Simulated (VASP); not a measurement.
## TiSi2: optical-spectrum calculation (part 2 of 4)

The same run, continued: TiSi2 (Fddd, 6 atoms in the cell); Kohn-Sham DFT of a periodic cell, PBE, VASP PAW PBE potentials, recommended, no spin polarisation (VASP 6.6.1); cutoff 520 eV, 7×7×7 k-mesh, Gaussian smearing of 0.02 eV. The structure derives from a Materials Project entry.

Geometry of the input (Å; fractional positions):
```
0.0000  4.1175  4.2629
2.3895  0.0000  4.2629
2.3895  4.1175  0.0000
Ti 0.7500  0.7500  0.7500
Ti 0.5000  0.5000  0.5000
Si 0.4126  0.0874  0.4126
Si 0.0874  0.4126  0.0874
Si 0.1626  0.8374  0.1626
Si 0.8374  0.1626  0.8374
```

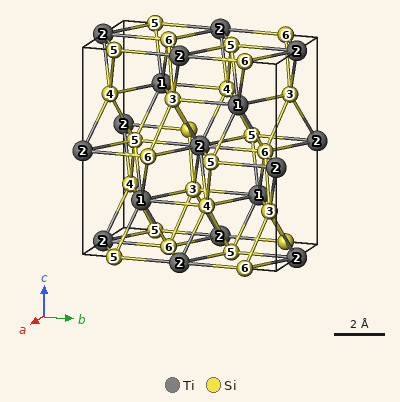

*The structure as given in the input (ball-and-stick view of the cell 4 times as large as that of the calculation, set on its symmetry axes, seen slightly off an axis; atoms are numbered from 1 in the order of the input).*

## Parts of OUTCAR, continued
```
 k-point    24 :       0.2857    0.1429    0.1429
  band No.  band energies     occupation
      1     -46.0734      2.00000
      2     -46.0502      2.00000
      3     -22.4590      2.00000
      4     -22.4348      2.00000
      5     -22.3867      2.00000
      6     -22.3424      2.00000
      7     -22.3405      2.00000
      8     -22.3273      2.00000
      9      -2.0714      2.00000
     10       2.6501      2.00000
     11       3.1297      2.00000
     12       5.3957      2.00000
     13       5.8710      2.00000
     14       6.6575      2.00000
     15       6.7870      2.00000
     16       7.2861      2.00000
     17       8.1957      2.00000
     18       8.4319      2.00000
     19       8.6479      2.00000
     20       8.7672      2.00000
     21       9.2008      2.00000
     22      11.8000      0.00000
     23      13.1976      0.00000
     24      13.3064      0.00000
     25      13.4585      0.00000
     26      13.4867      0.00000
     27      13.7001      0.00000
     28      14.1944      0.00000
     29      14.3696      0.00000
     30      14.3749      0.00000
     31      14.7016      0.00000
     32      15.5421      0.00000

 [... further k-points ...]

 [bands above 32 left out]

------------------------ aborting loop because EDIFF is reached ----------------------------------------

  FORCE on cell =-STRESS in cart. coord.  units (eV):
  Direction    XX          YY          ZZ          XY          YZ          ZX
  --------------------------------------------------------------------------------------
  -------------------------------------------------------------------------------------
  Total        1.2262356      0.3816418      1.5017801      0.0000000      0.0000000      0.0000000
  in kB       23.4209797      7.2893200     28.6838519      0.0000000      0.0000000      0.0000000
  external PRESSURE =      19.7980505 kB  Pullay stress =       0.0000000 kB

 VOLUME and BASIS-vectors are now :
 -----------------------------------------------------------------------------
  energy-cutoff  :      520.00
  volume of cell :       83.88
      direct lattice vectors                 reciprocal lattice vectors
     0.000000000  4.117516306  4.262897835    -0.209247750  0.121432427  0.117291106
     2.389511954  0.000000000  4.262897835     0.209247750 -0.121432427  0.117291106
     2.389511954  4.117516306  0.000000000     0.209247750  0.121432427 -0.117291106

 POSITION                                       TOTAL-FORCE (eV/Angst)
 -----------------------------------------------------------------------------------
      3.58427      6.17627      6.39435         0.000000     -0.000000      0.000000
      2.38951      4.11752      4.26290         0.000000     -0.000000     -0.000000
      1.19476      3.39749      2.13145         0.000000      0.015256      0.000000
      1.19476      0.72003      2.13145         0.000000     -0.015256      0.000000
      2.38951      1.33873      4.26290        -0.000000      0.015256     -0.000000
      2.38951      6.89630      4.26290        -0.000000     -0.015256     -0.000000
 -----------------------------------------------------------------------------------
    total drift:                               -0.000000     -0.000000      0.000000

  FREE ENERGIE OF THE ION-ELECTRON SYSTEM (eV)
  ---------------------------------------------------
  free  energy   TOTEN  =       -40.6821267957 eV

  energy  without entropy=      -40.6812961979  energy(sigma->0) =      -40.68171150

 electrical conductivity sigma (Mega S m-1) (frequency dependency in vasprun.xml)
  --------------------------------------------------------------------------------------
       0.116       0.000       0.000
       0.000       0.064       0.000
       0.000       0.000       0.012

  frequency dependent IMAGINARY DIELECTRIC FUNCTION (independent particle, no local field effects) density-density
     E(ev)      X         Y         Z        XY        YZ        ZX
  --------------------------------------------------------------------------------------------------------------
     0.00000    -0.00000    -0.00000    -0.00000     0.00000     0.00000     0.00000
     1.02259    13.49783    49.83296    40.45506     0.00000     0.00000     0.00000
     2.04519    16.98649    27.94200    18.73569     0.00000     0.00000     0.00000
     3.06778    29.54601    17.74187    23.13937     0.00000     0.00000     0.00000
     4.09037    30.47597    21.20499    37.45376     0.00000     0.00000     0.00000
     5.11297    30.61556    22.27508    22.84070     0.00000     0.00000     0.00000
     6.13556    13.87275    11.94569    12.51340     0.00000     0.00000     0.00000
     7.15815     4.01356     4.54364     5.01217     0.00000     0.00000     0.00000
     8.18075     2.54472     3.30927     2.87932     0.00000     0.00000     0.00000
     9.20334     1.56620     1.43309     1.40356     0.00000     0.00000     0.00000
    10.22594     1.04568     1.37787     1.16488     0.00000     0.00000     0.00000
    11.24853     0.63190     0.77522     0.77868     0.00000     0.00000     0.00000
    12.27112     0.37994     0.35054     0.53938     0.00000     0.00000     0.00000
    13.29372     0.28987     0.40035     0.36106     0.00000     0.00000     0.00000
    14.31631     0.19049     0.21388     0.20177     0.00000     0.00000     0.00000
    15.33890     0.17954     0.23288     0.17350     0.00000     0.00000     0.00000
    16.36150     0.14632     0.13264     0.13696     0.00000     0.00000     0.00000
    17.38409     0.09457     0.09802     0.09109     0.00000     0.00000     0.00000
    18.40668     0.07046     0.07600     0.09047     0.00000     0.00000     0.00000
    19.42928     0.07647     0.07937     0.12487     0.00000     0.00000     0.00000
    20.45187     0.07542     0.05095     0.09766     0.00000     0.00000     0.00000
    21.47446     0.08901     0.07277     0.07848     0.00000     0.00000     0.00000
    22.49706     0.04036     0.04405     0.06109     0.00000     0.00000     0.00000
    23.51965     0.06180     0.06928     0.05008     0.00000     0.00000     0.00000
    24.54224     0.04939     0.06887     0.05927     0.00000     0.00000     0.00000
    25.56484     0.06505     0.05089     0.06588     0.00000     0.00000     0.00000
    26.58743     0.05937     0.05940     0.04704     0.00000     0.00000     0.00000
    27.61003     0.06206     0.05717     0.06014     0.00000     0.00000     0.00000
    28.63262     0.04172     0.02868     0.02940     0.00000     0.00000     0.00000
    29.65521     0.02527     0.03238     0.02738     0.00000     0.00000     0.00000
    30.67781     0.00804     0.01127     0.01295     0.00000     0.00000     0.00000
    31.70040     0.00505     0.00940     0.01745     0.00000     0.00000     0.00000
    32.72299     0.42213     0.54802     0.43098     0.00000     0.00000     0.00000
    33.74559     0.59658     0.84861     0.84503     0.00000     0.00000     0.00000
    34.76818     0.51428     0.57311     0.66170     0.00000     0.00000     0.00000
    35.79077     0.65483     0.79675     0.68346     0.00000     0.00000     0.00000
    36.81337     0.85108     0.82841     0.69744     0.00000     0.00000     0.00000
    37.83596     0.38749     0.33737     0.31074     0.00000     0.00000     0.00000
    38.85855     0.23108     0.20956     0.19763     0.00000     0.00000     0.00000
    39.88115     0.20262     0.14471     0.15718     0.00000     0.00000     0.00000
    40.90374     0.06138     0.09026     0.06529     0.00000     0.00000     0.00000
    41.92634     0.05140     0.05023     0.03510     0.00000     0.00000     0.00000
    42.94893     0.03705     0.04966     0.06885     0.00000     0.00000     0.00000
    43.97152     0.03833     0.02429     0.03759     0.00000     0.00000     0.00000
    44.99412     0.02767     0.02200     0.03149     0.00000     0.00000     0.00000
    46.01671     0.02525     0.01384     0.02043     0.00000     0.00000     0.00000
    47.03930     0.04092     0.02721     0.03253     0.00000     0.00000     0.00000
    48.06190     0.02347     0.01745     0.02072     0.00000     0.00000     0.00000
    49.08449     0.02552     0.01756     0.01608     0.00000     0.00000     0.00000
    50.10708     0.00521     0.00544     0.00603     0.00000     0.00000     0.00000
    51.12968     0.01347     0.01352     0.01722     0.00000     0.00000     0.00000
    52.15227     0.00915     0.01062     0.01119     0.00000     0.00000     0.00000
    53.17486     0.00936     0.01187     0.00988     0.00000     0.00000     0.00000
    54.19746     0.00924     0.00857     0.00901     0.00000     0.00000     0.00000
    55.22005     0.00798     0.00736     0.00730     0.00000     0.00000     0.00000
    56.24264     0.00852     0.00749     0.00811     0.00000     0.00000     0.00000
    57.26524     0.00887     0.00691     0.00770     0.00000     0.00000     0.00000
    58.28783     0.00412     0.00337     0.00297     0.00000     0.00000     0.00000
    59.31043     0.00357     0.00318     0.00319     0.00000     0.00000     0.00000
    60.33302     0.00433     0.00359     0.00406     0.00000     0.00000     0.00000
    61.35561     0.00193     0.00148     0.00197     0.00000     0.00000     0.00000
    62.37821     0.00110     0.00100     0.00257     0.00000     0.00000     0.00000
    63.40080     0.00160     0.00372     0.00092     0.00000     0.00000     0.00000
    64.42339     0.00118     0.00152     0.00113     0.00000     0.00000     0.00000
    65.44599     0.00124     0.00109     0.00124     0.00000     0.00000     0.00000
    66.46858     0.00162     0.00246     0.00175     0.00000     0.00000     0.00000
    67.49117     0.00083     0.00174     0.00204     0.00000     0.00000     0.00000
    68.51377     0.00145     0.00174     0.00157     0.00000     0.00000     0.00000
    69.53636     0.00116     0.00148     0.00185     0.00000     0.00000     0.00000
    70.55895     0.00009     0.00047     0.00100     0.00000     0.00000     0.00000
    71.58155     0.00097     0.00287     0.00180     0.00000     0.00000     0.00000
    72.60414     0.00226     0.00332     0.00134     0.00000     0.00000     0.00000
    73.62673     0.00168     0.00347     0.00294     0.00000     0.00000     0.00000
    74.64933     0.00244     0.00202     0.00181     0.00000     0.00000     0.00000
    75.67192     0.00738     0.00229     0.00164     0.00000     0.00000     0.00000
    76.69452     0.00324     0.00189     0.00154     0.00000     0.00000     0.00000
    77.71711     0.00052     0.00073     0.00095     0.00000     0.00000     0.00000
    78.73970     0.00185     0.00263     0.00123     0.00000     0.00000     0.00000
    79.76230     0.00485     0.00422     0.00536     0.00000     0.00000     0.00000
    80.78489     0.00449     0.00300     0.00353     0.00000     0.00000     0.00000
    81.80748     0.00437     0.00280     0.00349     0.00000     0.00000     0.00000
    82.83008     0.00259     0.00411     0.00393     0.00000     0.00000     0.00000
    83.85267     0.00247     0.00146     0.00350     0.00000     0.00000     0.00000
    84.87526     0.00000     0.00000     0.00000     0.00000     0.00000     0.00000
    85.89786     0.00000     0.00000     0.00000     0.00000     0.00000     0.00000
    86.92045     0.00000     0.00000     0.00000     0.00000     0.00000     0.00000
    87.94304     0.00000     0.00000     0.00000     0.00000     0.00000     0.00000
    88.96564     0.00000     0.00000     0.00000     0.00000     0.00000     0.00000
    89.98823     0.00000     0.00000     0.00000     0.00000     0.00000     0.00000
    91.01082     0.00000     0.00000     0.00000     0.00000     0.00000     0.00000
    92.03342     0.00000     0.00000     0.00000     0.00000     0.00000     0.00000
    93.05601     0.00000     0.00000     0.00000     0.00000     0.00000     0.00000
    94.07861     0.00000     0.00000     0.00000     0.00000     0.00000     0.00000
    95.10120     0.00000     0.00000     0.00000     0.00000     0.00000     0.00000
    96.12379     0.00000     0.00000     0.00000     0.00000     0.00000     0.00000
    97.14639     0.00000     0.00000     0.00000     0.00000     0.00000     0.00000
    98.16898     0.00000     0.00000     0.00000     0.00000     0.00000     0.00000
    99.19157     0.00000     0.00000     0.00000     0.00000     0.00000     0.00000
   100.21417     0.00000     0.00000     0.00000     0.00000     0.00000     0.00000
   101.23676     0.00000     0.00000     0.00000     0.00000     0.00000     0.00000

  frequency dependent      REAL DIELECTRIC FUNCTION (independent particle, no local field effects) density-density
     E(ev)        X           Y           Z          XY          YZ          ZX
  --------------------------------------------------------------------------------------------------------------
     0.00000    75.24392   157.24128    64.56042     0.00000     0.00000     0.00000
     1.02259    30.40459    17.34926    25.60749     0.00000     0.00000     0.00000
     2.04519    11.41780    12.46218    12.52080     0.00000     0.00000     0.00000
     3.06778    10.53682     6.05960    15.39406     0.00000     0.00000     0.00000
     4.09037     6.56243     9.02009    -0.95623     0.00000     0.00000     0.00000
     5.11297    -3.03406    -2.30426    -3.50771     0.00000     0.00000     0.00000
     6.13556    -9.97564    -9.49483    -8.07341     0.00000     0.00000     0.00000
     7.15815    -8.07610    -7.81265    -8.95475     0.00000     0.00000     0.00000
     8.18075    -6.06819    -5.90476    -6.01005     0.00000     0.00000     0.00000
     9.20334    -4.45523    -4.21279    -4.16726     0.00000     0.00000     0.00000
    10.22594    -3.26807    -2.95186    -3.06277     0.00000     0.00000     0.00000
    11.24853    -2.28517    -2.16680    -2.21239     0.00000     0.00000     0.00000
    12.27112    -1.71083    -1.62966    -1.78885     0.00000     0.00000     0.00000
    13.29372    -1.21021    -1.16817    -1.24148     0.00000     0.00000     0.00000
    14.31631    -0.86180    -0.88293    -0.92144     0.00000     0.00000     0.00000
    15.33890    -0.57493    -0.58030    -0.61991     0.00000     0.00000     0.00000
    16.36150    -0.33731    -0.34765    -0.37121     0.00000     0.00000     0.00000
    17.38409    -0.15427    -0.16160    -0.19063     0.00000     0.00000     0.00000
    18.40668    -0.00655     0.00497    -0.03187     0.00000     0.00000     0.00000
    19.42928     0.13675     0.14069     0.10752     0.00000     0.00000     0.00000
    20.45187     0.24219     0.24656     0.21522     0.00000     0.00000     0.00000
    21.47446     0.32997     0.34023     0.29068     0.00000     0.00000     0.00000
    22.49706     0.41624     0.41605     0.38991     0.00000     0.00000     0.00000
    23.51965     0.47899     0.49124     0.46169     0.00000     0.00000     0.00000
    24.54224     0.55638     0.54434     0.52185     0.00000     0.00000     0.00000
    25.56484     0.60310     0.60603     0.57969     0.00000     0.00000     0.00000
    26.58743     0.65272     0.66446     0.63239     0.00000     0.00000     0.00000
    27.61003     0.69255     0.71303     0.68567     0.00000     0.00000     0.00000
    28.63262     0.74968     0.77551     0.74438     0.00000     0.00000     0.00000
    29.65521     0.82189     0.84558     0.81553     0.00000     0.00000     0.00000
    30.67781     0.91839     0.94498     0.90900     0.00000     0.00000     0.00000
    31.70040     1.07144     1.10664     1.05757     0.00000     0.00000     0.00000
    32.72299     1.21356     1.35206     1.28495     0.00000     0.00000     0.00000
    33.74559     1.03872     1.15725     1.11167     0.00000     0.00000     0.00000
    34.76818     1.50524     1.20276     1.20513     0.00000     0.00000     0.00000
    35.79077     0.25353     0.23283     0.21674     0.00000     0.00000     0.00000
    36.81337     0.04458     0.27131     0.31393     0.00000     0.00000     0.00000
    37.83596     0.30170     0.30717     0.31903     0.00000     0.00000     0.00000
    38.85855     0.43384     0.39333     0.43948     0.00000     0.00000     0.00000
    39.88115     0.42682     0.41796     0.42071     0.00000     0.00000     0.00000
    40.90374     0.52642     0.51941     0.52349     0.00000     0.00000     0.00000
    41.92634     0.58319     0.57627     0.59113     0.00000     0.00000     0.00000
    42.94893     0.62077     0.61870     0.61988     0.00000     0.00000     0.00000
    43.97152     0.66460     0.64848     0.65436     0.00000     0.00000     0.00000
    44.99412     0.68741     0.67748     0.67971     0.00000     0.00000     0.00000
    46.01671     0.71292     0.70383     0.70295     0.00000     0.00000     0.00000
    47.03930     0.72490     0.72267     0.72766     0.00000     0.00000     0.00000
    48.06190     0.73749     0.73771     0.73827     0.00000     0.00000     0.00000
    49.08449     0.75327     0.75532     0.75285     0.00000     0.00000     0.00000
    50.10708     0.76890     0.76950     0.76658     0.00000     0.00000     0.00000
    51.12968     0.78592     0.78590     0.78450     0.00000     0.00000     0.00000
    52.15227     0.79051     0.79256     0.78990     0.00000     0.00000     0.00000
    53.17486     0.80292     0.80170     0.80033     0.00000     0.00000     0.00000
    54.19746     0.81490     0.81287     0.81181     0.00000     0.00000     0.00000
    55.22005     0.82202     0.82008     0.81986     0.00000     0.00000     0.00000
    56.24264     0.82687     0.82465     0.82326     0.00000     0.00000     0.00000
    57.26524     0.83198     0.83021     0.82858     0.00000     0.00000     0.00000
    58.28783     0.84034     0.83884     0.83750     0.00000     0.00000     0.00000
    59.31043     0.84527     0.84378     0.84236     0.00000     0.00000     0.00000
    60.33302     0.85239     0.85091     0.84997     0.00000     0.00000     0.00000
    61.35561     0.85952     0.85884     0.85704     0.00000     0.00000     0.00000
    62.37821     0.86559     0.86508     0.86360     0.00000     0.00000     0.00000
    63.40080     0.87121     0.87006     0.86867     0.00000     0.00000     0.00000
    64.42339     0.87721     0.87647     0.87453     0.00000     0.00000     0.00000
    65.44599     0.88143     0.88062     0.87943     0.00000     0.00000     0.00000
    66.46858     0.88540     0.88486     0.88324     0.00000     0.00000     0.00000
    67.49117     0.88887     0.88765     0.88708     0.00000     0.00000     0.00000
    68.51377     0.89228     0.89194     0.89058     0.00000     0.00000     0.00000
    69.53636     0.89632     0.89573     0.89445     0.00000     0.00000     0.00000
    70.55895     0.90001     0.89914     0.89800     0.00000     0.00000     0.00000
    71.58155     0.90375     0.90300     0.90150     0.00000     0.00000     0.00000
    72.60414     0.90643     0.90553     0.90459     0.00000     0.00000     0.00000
    73.62673     0.90911     0.90770     0.90634     0.00000     0.00000     0.00000
    74.64933     0.91230     0.91094     0.90946     0.00000     0.00000     0.00000
    75.67192     0.91447     0.91318     0.91248     0.00000     0.00000     0.00000
    76.69452     0.91632     0.91568     0.91492     0.00000     0.00000     0.00000
    77.71711     0.91863     0.91825     0.91749     0.00000     0.00000     0.00000
```

The VASP run behind this (6 atoms in its input) took 11 min of wall time on one MPI rank of Intel Xeon Platinum 8175M (Skylake/Cascade Lake). The command was `mpirun -np 1 vasp_std > vasp.out`. The host was shared with other jobs, which can slow a run.
